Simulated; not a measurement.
**Ti: 5 runs along one coordinate**

System: Ti (2 atoms in the cell).
Method: DFT PBEsol, scalar-relativistic, plane waves, PAW, no spin polarisation.

The 5 runs differ only in the geometry, by a shift of atoms along one path in a fixed cell. The shift s is measured from run 3: Ti1 moves along the Cartesian direction (0.71, 0.71, 0.00). The structure derives from an entry of the Crystallography Open Database.

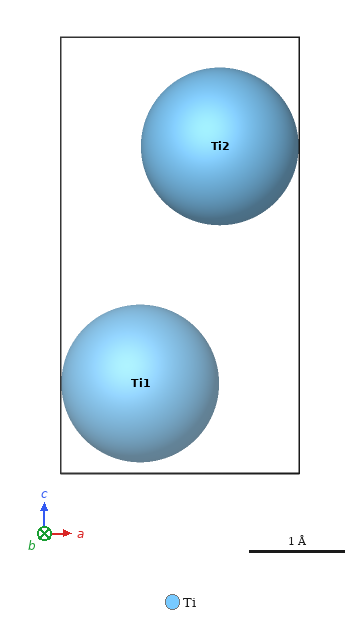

Figure 1. The structure of run 3 (spheres-only view of the cell of the calculation, along the b axis; atoms are numbered from 1 in the order of the input). An atom can appear more than once, as a periodic image.

## Input of run 3
```yaml
crystal:
  lattice:
    - [2.9004352003, 0.0, 0.0]
    - [-1.4502176001, 2.5118505655, 0.0]
    - [0.0, 0.0, 4.5909904468]
  atoms:
    - { symbol: Ti, position: [0.3333333333, 0.6666666667, 0.2064364156] }
    - { symbol: Ti, position: [0.6666666667, 0.3333333333, 0.75] }
basis:
  ecutwfc: 420
kpoints:
  mp_grid: { grid: [24, 24, 14] }
hamiltonian:
  xc: pbesol
scf:
  occupations: { method: gaussian, width: 0.15 }
output:
  forces: true
  stress: true
  eigenvalues: true
```

Command:
```bash
dft run input.yaml --threads 2 --pin off --max-ram 5120MiB --backend cpu --events-out ev --progress --plain --runs-dir out
```

Lattice vectors (Å) and fractional positions of run 3:
```
   2.900435    0.000000    0.000000
  -1.450218    2.511851    0.000000
   0.000000    0.000000    4.590990
Ti  0.333333  0.666667  0.206436
Ti  0.666667  0.333333  0.750000
```

Run 4 differs from it as follows:
```diff
-    - { symbol: Ti, position: [0.3333333333, 0.6666666667, 0.2064364156] }
+    - { symbol: Ti, position: [0.3717880822, 0.6948174966, 0.2064364156] }
```

## Results, with one run withheld

| run | shift s of Ti1 (Å) | free energy per atom, from the lowest run given (meV) | pressure (GPa) | force along the path (eV/Å) |
| --- | --- | --- | --- | --- |
| 1 | −0.2000 | 11.27 | 1.67 | 0.226 |
| 2 | −0.1000 | 2.81 | 1.95 | 0.112 |
| 3 | 0.0000 | 0.00 | 2.05 | 0.000 |
| 4 | 0.1000 | ? | ? | ? |
| 5 | 0.2000 | 11.05 | 1.75 | −0.215 |

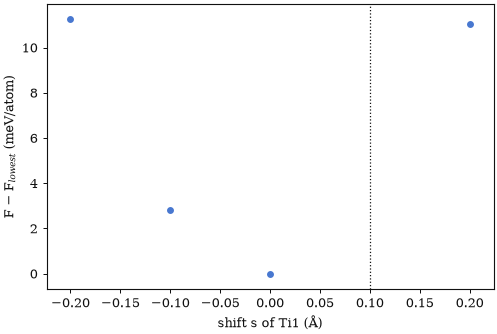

Figure 2. Free energy per atom of the runs given; the dotted line marks run 4.

Fit the runs given and predict run 4.

A quadratic polynomial in the coordinate, fitted to the 4 runs given, misses them by at most 0.02 meV per atom. With x = s + 0.0250, it reads F = 0.17241 − 14.49 x + 279.32 x² (meV per atom). At run 4 it gives 2.73 meV per atom, and the run itself gives 2.81. The slope of the fit gives a force −dF/ds of −0.111 eV/Å along the path (summed over the atoms that move), and the printed forces give −0.112 eV/Å. The fit has its minimum at s = 0.0009 Å.

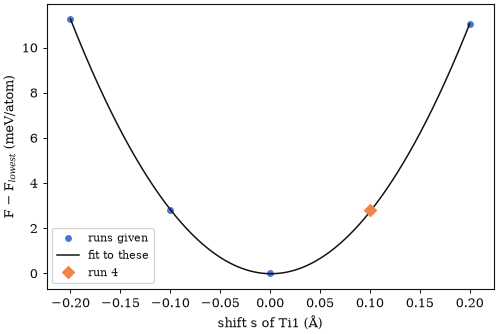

Figure 3. The fit and the withheld run.

## Output, shortened to warnings, some set-up lines, iterations and results (run 4)
```
Basis set: ecut = 420 eV, 627 PW (Γ), exchange–correlation on 40×40×64 points (8 copies of the dense FFT grid, shifted against one another)
Symmetry: 2 space group operations
k-points: 4036 of 8064
Initial density: superposition of atomic densities (neutral atoms: chi_scale 0, normalization atom), corrected by the library's trained network
[...]
SCF iter   1: F=—  HF=-4947.718047 eV  |F-HF|=—  |Δ(HF+E_count)|=         —  Δρ=1.00e-2  dr2=2.93e-2  ethr=1.77e-3  ⟨swp⟩=3.3  Hψ=253699  notcnv=0
SCF iter   2: F=—  HF=-4947.710494 eV  |F-HF|=—  |Δ(HF+E_count)|=   7.55e-3  Δρ=4.72e-3  dr2=7.38e-3  ethr=1.22e-4  ⟨swp⟩=1.0  Hψ=96907  notcnv=0
SCF iter   3: F=—  HF=-4947.708598 eV  |F-HF|=—  |Δ(HF+E_count)|=   1.90e-3  Δρ=8.06e-4  dr2=7.12e-4  ethr=3.07e-5  ⟨swp⟩=2.1  Hψ=87283  notcnv=0
SCF iter   4: F=—  HF=-4947.708494 eV  |F-HF|=—  |Δ(HF+E_count)|=   1.04e-4  Δρ=4.56e-4  dr2=2.37e-4  ethr=2.97e-6  ⟨swp⟩=2.0  Hψ=94437  notcnv=0
SCF iter   5: F=—  HF=-4947.708448 eV  |F-HF|=—  |Δ(HF+E_count)|=   4.59e-5  Δρ=1.96e-4  dr2=4.28e-5  ethr=9.87e-7  ⟨swp⟩=2.0  Hψ=74010  notcnv=0
SCF iter   6: F=—  HF=-4947.708433 eV  |F-HF|=—  |Δ(HF+E_count)|=   1.49e-5  Δρ=4.80e-5  dr2=2.23e-6  ethr=1.79e-7  ⟨swp⟩=2.0  Hψ=80775  notcnv=0
SCF iter   7: F=-4947.708432 eV  HF=-4947.708432 eV  |F-HF|=2.62e-8  |Δ(HF+E_count)|=   5.11e-7  Δρ=6.52e-6  dr2=3.11e-8  ethr=4.17e-10  ⟨swp⟩=3.0  Hψ=231075  notcnv=0
SCF 1 converged in 7 iterations: F = -4947.708432 eV  dr2 = 3.11e-8
SCF converged after 7 iterations
Free energy (F): -4947.708432 eV
Harris-Foulkes:  -4947.708432 eV  (|F-HF|=2.62e-8)
Internal energy: -4947.685649 eV  (E = F + TS)
E sigma→0 (E₀):  -4947.697041 eV
Entropy (-TS):   -0.022784 eV (-11.392 meV/atom)
Fermi energy:    13.870519 eV
--- Per-component energies (eV) ---
  E_band       = -300.352114
  E_kinetic    = 546.894978
  E_local      = -1613.354993  (includes V_loc(G=0)·N_el)
  E_nonlocal   = 18.963498
  E_hartree    = 666.299795
  E_xc         = -194.063385
  E_vxc        = -243.892801  (∫ρ·V_xc dr)
  E_paw        = -2045.317358  (= ΣΔE_a)
  E_vpaw       = -341.565037  (= ΣTr[D̂ρ^β])
  E_aug_tail   = 0.000229  (compensation charges beyond the density's cutoff)
  E_ewald      = -2327.387181
  E_core_change = 0.278769  (= ΣΔE_core)
  E_smearing   = -0.022784  (= −TS)
  E_closure    = 0.000000  (closes the sum)
  Σ components = -4947.708432   (vs F -4947.708432, Δ=0.00e0)
--- Forces (eV/Å), atoms counted from 1 ---
  atom   1  Ti    -0.07929920    -0.07909873     1.03141751
  atom   2  Ti     0.07929920     0.07909873    -1.03141751
  max |Σ_I F_I| component: 0.00e0 eV/Å
--- Stress (GPa, compression-positive) ---
        0.123445      -1.042798      -0.172444
       -1.042798       2.361629      -0.192431
       -0.172444      -0.192431       3.406936
  P = ⅓ Tr σ = 1.9640 GPa (19.640 kbar)
```

Timing: 5 timed runs behind this (PBEsol single point; inputs of 2 atoms) needed 4.4 to 25 s of wall time each (median 23 s), on 2 threads of AMD EPYC 9R45 (Zen 5). The hosts were shared, so the times are rough. The program was a development build.
